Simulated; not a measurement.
# Energy of Fe along an even scaling of the cell

System: Fe (2 atoms in the cell).
Method: Kohn-Sham DFT of a periodic cell, PBE, built-in PAW, spin-polarised.

The 5 runs differ only in the geometry, by an even scaling of the cell at fixed fractional positions. The structure derives from a Materials Project entry.

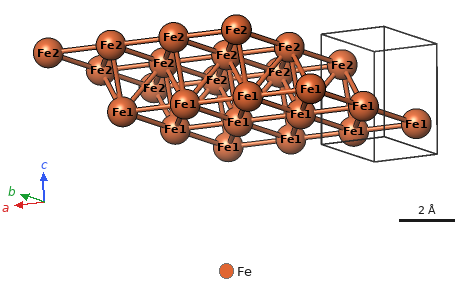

Figure 1. The structure of run 3 (ball-and-stick view of the cell of the calculation, repeated 4 × 3 × 1, seen at an oblique angle; atoms are numbered from 1 in the order of the input).

## Input of run 3
```yaml
crystal:
  lattice:
    - [2.4313698107, 0.0, 0.0]
    - [1.2092116315, 2.374294827, 0.0]
    - [0.0073057655, -0.0001620192, 4.3013861668]
  atoms:
    - { symbol: Fe, position: [0.13699537, 0.22948466, 0.2499991], spin: 3.0 }
    - { symbol: Fe, position: [0.86300463, 0.77051534, 0.7500009], spin: 3.0 }
hamiltonian:
  xc: pbe
  pseudopotentials: { kind: paw }
magnetization:
  spin_polarized: true
kpoints:
  mp_grid: { grid: [12, 11, 6] }
scf:
  occupations: { method: fermi_dirac, width: 0.05 }
output:
  forces: true
  stress: true
  eigenvalues: true
```

Command:
```bash
dft run input.yaml --threads 1 --pin off --max-ram 2560MiB --backend cpu --events-out ev --progress --plain --runs-dir out
```

Run 4 differs from it as follows:
```diff
-    - [2.4313698107, 0.0, 0.0]
-    - [1.2092116315, 2.374294827, 0.0]
-    - [0.0073057655, -0.0001620192, 4.3013861668]
+    - [2.4471583688, 0.0, 0.0]
+    - [1.2170638751, 2.3897127579, 0.0]
+    - [0.0073532069, -0.0001630713, 4.3293180285]
```

## Results, with one run withheld

```csv
run,volume per atom (Å³),"free energy per atom, from the lowest run given (meV)",pressure (GPa)
1,11.442,5.00,6.06
2,12.172,0.00,−3.28
3,12.415,6.80,−5.62
4,12.659,?,?
5,12.902,30.51,−9.92
```

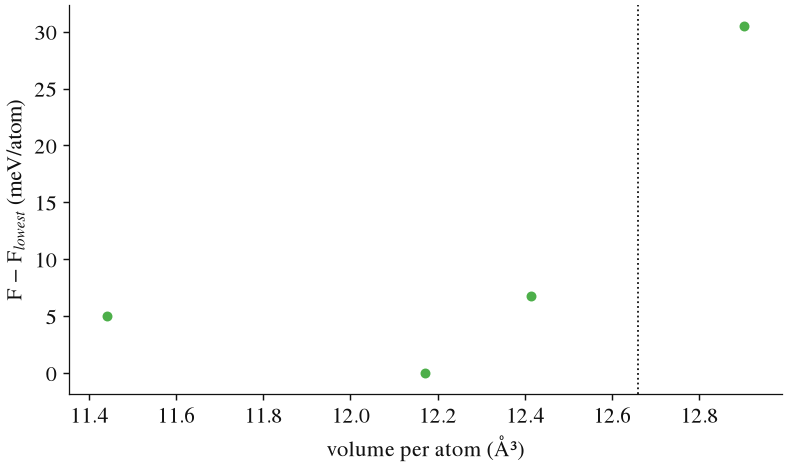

Figure 2. Free energy per atom of the runs given; the dotted line marks run 4.

Fit the runs given and predict run 4.

A quadratic polynomial in V^(−2/3) (the Birch–Murnaghan form), fitted to the 4 runs given, misses them by at most 0.04 meV per atom. With x = V^(−2/3) − 0.18855 Å⁻², it reads F = 0.92878 − 2205.8 x + 3.2073e+05 x² (meV per atom). At run 4 it gives 17.07 meV per atom, and the run itself gives 17.02. The slope of the fit gives a pressure −dF/dV of −7.86 GPa there, and the run prints −7.81 GPa. The fit has its minimum at 11.887 Å³ per atom, where V d²F/dV² gives 142 GPa. Cell shape and fractional positions are held, so this is the stiffness under even scaling; the relaxed bulk modulus wasn't computed.

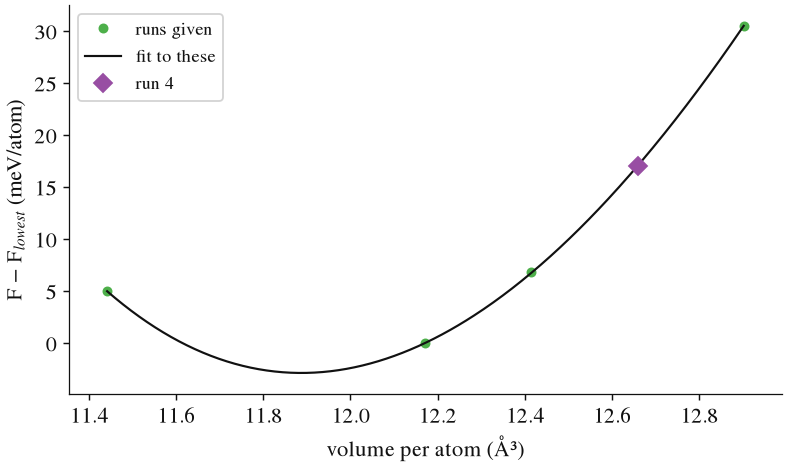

Figure 3. The fit and the withheld run.

## Output, shortened to warnings, some set-up lines, iterations and results (run 4)
```
Basis set: ecut = 420 eV, 501 PW (Γ), exchange–correlation on 36×36×60 points (8 copies of the dense FFT grid, shifted against one another)
Symmetry: 2 space group operations
k-points: 398 of 792
Initial density: superposition of atomic densities (chi_scale 0.1, normalization cell)
[...]
SCF iter   1: F=—  HF=-8960.285452 eV  |F-HF|=—  |Δ(HF+E_count)|=         —  Δρ=6.38e-2 (↑6.38e-2 ↓4.56e-2)  dr2=1.60e0  dr2_m=1.74e-1  M=5.050 μB ∫|m|=5.119 μB  β_m=0.30  …
SCF iter   2: F=—  HF=-8959.791384 eV  |F-HF|=—  |Δ(HF+E_count)|=   4.94e-1  Δρ=3.20e-2 (↑9.81e-3 ↓3.20e-2)  dr2=1.56e-1  dr2_m=7.90e-2  M=5.365 μB ∫|m|=5.464 μB  β_m=0.35  …
SCF iter   3: F=—  HF=-8960.099018 eV  |F-HF|=—  |Δ(HF+E_count)|=   3.08e-1  Δρ=1.80e-2 (↑1.80e-2 ↓1.53e-2)  dr2=1.39e-2  dr2_m=5.40e-2  M=5.388 μB ∫|m|=5.524 μB  β_m=0.59  …
SCF iter   4: F=—  HF=-8960.468857 eV  |F-HF|=—  |Δ(HF+E_count)|=   3.70e-1  Δρ=1.09e-2 (↑1.09e-2 ↓6.51e-3)  dr2=9.52e-3  dr2_m=1.44e-2  M=5.306 μB ∫|m|=5.486 μB  β_m=0.80  …
SCF iter   5: F=—  HF=-8960.589483 eV  |F-HF|=—  |Δ(HF+E_count)|=   1.21e-1  Δρ=6.75e-3 (↑6.75e-3 ↓1.48e-3)  dr2=1.02e-2  dr2_m=1.94e-3  M=5.243 μB ∫|m|=5.462 μB  β_m=0.80  …
SCF iter   6: F=—  HF=-8960.596962 eV  |F-HF|=—  |Δ(HF+E_count)|=   7.48e-3  Δρ=9.12e-4 (↑9.12e-4 ↓8.18e-4)  dr2=7.38e-6  dr2_m=1.68e-4  M=5.211 μB ∫|m|=5.441 μB  β_m=0.90  …
SCF iter   7: F=—  HF=-8960.597107 eV  |F-HF|=—  |Δ(HF+E_count)|=   1.44e-4  Δρ=3.48e-4 (↑3.48e-4 ↓2.00e-4)  dr2=9.08e-6  dr2_m=1.68e-5  M=5.208 μB ∫|m|=5.442 μB  β_m=0.89  …
SCF iter   8: F=—  HF=-8960.597109 eV  |F-HF|=—  |Δ(HF+E_count)|=   2.58e-6  Δρ=1.41e-4 (↑1.21e-4 ↓1.41e-4)  dr2=1.10e-5  dr2_m=3.31e-6  M=5.208 μB ∫|m|=5.442 μB  β_m=0.65  …
SCF iter   9: F=—  HF=-8960.597106 eV  |F-HF|=—  |Δ(HF+E_count)|=   3.47e-6  Δρ=9.59e-5 (↑6.69e-5 ↓9.59e-5)  dr2=1.91e-7  dr2_m=1.52e-6  M=5.208 μB ∫|m|=5.442 μB  β_m=0.82  …
SCF iter  10: F=—  HF=-8960.597106 eV  |F-HF|=—  |Δ(HF+E_count)|=   1.58e-8  Δρ=1.17e-5 (↑1.17e-5 ↓9.95e-6)  dr2=7.86e-8  dr2_m=1.09e-9  M=5.208 μB ∫|m|=5.442 μB  β_m=0.83  …
SCF iter  11: F=-8960.597106 eV  HF=-8960.597106 eV  |F-HF|=2.39e-9  |Δ(HF+E_count)|=   1.11e-8  Δρ=2.88e-6 (↑2.88e-6 ↓2.24e-6)  dr2=3.94e-9  dr2_m=6.87e-11  M=5.208 μB …
SCF 1 converged in 11 iterations: F = -8960.597106 eV  dr2 = 3.94e-9
SCF converged after 11 iterations
Magnetization: 5.2081 μB (18.6040 up, 13.3960 down)
Absolute magnetization: 5.4423 μB (∫|ρ↑−ρ↓|, with the PAW one-centre terms)
Spin contamination: 0.0961 ħ² per cell (⟨S²⟩ above its minimum at these occupations)
Per-site moments (μB) at R_I (Å): [(2.634105002052993, 1.00945282713), (2.6341050020529924, 1.00945282713)]
Free energy (F): -8960.597106 eV
Harris-Foulkes:  -8960.597106 eV  (|F-HF|=2.39e-9)
Internal energy: -8960.579950 eV  (E = F + TS)
E sigma→0 (E₀):  -8960.588528 eV
Entropy (-TS):   -0.017156 eV (-8.578 meV/atom)
Fermi energy:    16.486186 eV
--- Per-component energies (eV) ---
  E_band       = -489.230834
  E_kinetic    = 695.123691
  E_local      = -4406.224032  (includes V_loc(G=0)·N_el)
  E_nonlocal   = 442.388517
  E_hartree    = 1841.006448
  E_xc         = -233.376878
  E_vxc        = -300.342665  (∫ρ·V_xc dr)
  E_paw        = -2735.491551  (= ΣΔE_a)
  E_vpaw       = -602.196529  (= ΣTr[D̂ρ^β])
  E_aug_tail   = 0.001844  (compensation charges beyond the density's cutoff)
  E_ewald      = -4564.007989
  E_smearing   = -0.017156  (= −TS)
  E_closure    = -0.000000  (closes the sum)
  Σ components = -8960.597106   (vs F -8960.597106, Δ=0.00e0)
--- Forces (eV/Å), atoms counted from 1 ---
  atom   1  Fe     0.02296608    -0.06190340    -0.00000482
  atom   2  Fe    -0.02296608     0.06190340     0.00000482
  max |Σ_I F_I| component: 0.00e0 eV/Å
--- Stress (GPa, compression-positive) ---
       -7.827218      -0.436502       0.050481
       -0.436492      -8.541352      -0.004116
        0.050481      -0.004116      -7.071419
  P = ⅓ Tr σ = -7.8133 GPa (-78.133 kbar)
```

Cost: 5 timed runs behind this (PBE single point; inputs of 2 atoms) took 54 to 65 s of wall time each (median 61 s), on one thread of Arm Neoverse N1. The hosts were shared with other jobs. The program was a development build.
